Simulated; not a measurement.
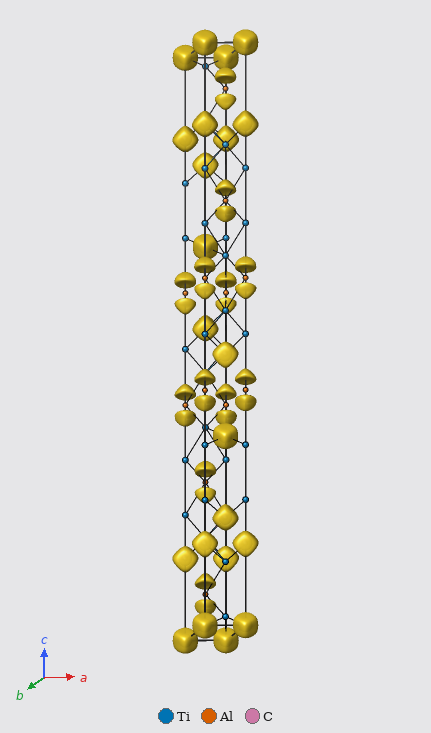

Figure 1: Ti5Al2C3. Isosurface of the electron localisation function at 0.7 (yellow), seen at an oblique angle. Core shells and regions of very low density are left out. Sticks mark near contacts.

Space group R-3m; a cell that goes back to a database of computed crystals (as listed there, or changed since), not necessarily the ambient phase; computed without spin polarisation.

All numbers below come from DFT r2SCAN, scalar-relativistic, plane waves, PAW.

Core electrons are frozen (PAW), and the valence fields are smoothed inside the atomic spheres.

**Identify the bonds, lone pairs and shells in this picture.**

At this value the surface marks out nine regions wrapped around C (the valence shell of each) and twelve pockets between the atoms, centred on no nucleus (multi-centre or interstitial), counted in one cell of 30 atoms. Regions shared between cells count once. Profiles from the grid: Ti–C (2.07 Å): the ELF peaks at about 0.80 in the valence shell of C, 0.7 Å from its nucleus, and is about 0.30 at the midpoint. Ti–Al (2.88 Å): the ELF is about 0.50 at the midpoint.
